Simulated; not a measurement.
System: Ag.

Input file:

```
crystal:
  lattice:
    - [-1.436697579, 1.436697579, 2.0314903767]
    - [1.436697579, -1.436697579, 2.0314903767]
    - [1.436697579, 1.436697579, -2.0314903767]
  atoms:
    - { symbol: Ag, position: [0.0, 0.0, 0.0] }
basis:
  ecutwfc: 420
kpoints:
  mp_grid: { grid: [28, 28, 28] }
hamiltonian:
  xc: pbesol
scf:
  occupations: { method: gaussian, width: 0.15 }
output:
  forces: true
  stress: true
  eigenvalues: true
  write_density: true
  write_potential: true
  elf: true
  volumetric_format: npy
```

Launched as:

```sh
dft run input.yaml --threads 1 --pin off --max-ram 2560MiB --backend cpu --events-out ev --progress --plain --runs-dir out
```

Below, planes, directions and counts refer to the conventional cell (a = 4.06 Å, b = 4.06 Å, c = 4.06 Å, α = 90.00°, β = 90.00°, γ = 90.00°).

Space group Fm-3m (the run itself found I4/mmm); a cell that goes back to a database of computed crystals (as listed there, or changed since), not necessarily the ambient phase; computed without spin polarisation.

Level of theory: DFT PBEsol, scalar-relativistic, plane waves, PAW.

What will maps of the valence pseudo-density and electron localisation function show?

Ag–Ag (2.87 Å): ρ is about 0.22 e/Å³ halfway; the ELF is about 0.15 at the midpoint: no localised pair shows between them.

Does the calculation make it a metal, or give it a gap?

It is gapless in this calculation (a metal or semimetal).

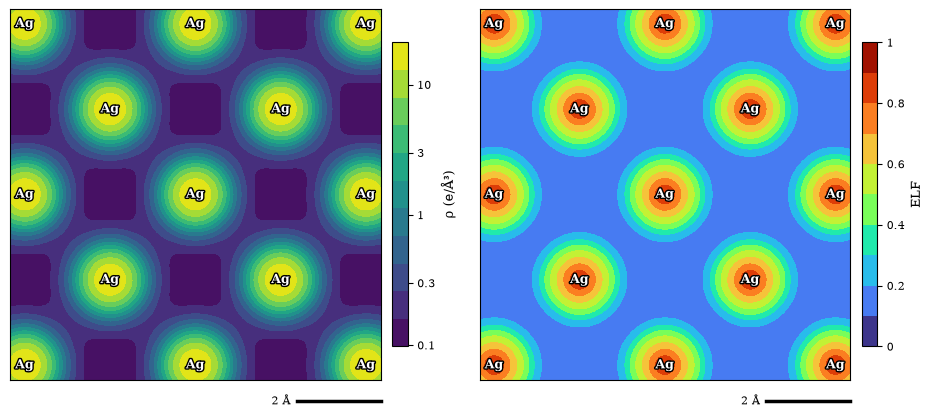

Computed valence pseudo-density and electron localisation function on the (100) plane of the conventional cell, in this order. 

Core electrons are frozen (PAW), and the valence fields are smoothed inside the atomic spheres.

The PBEsol single point behind this took 25 s of wall time on one thread of Intel Xeon Platinum 8259CL (Skylake/Cascade Lake), with a peak memory of 0.66 GiB. The host was shared, and the program was a development build.
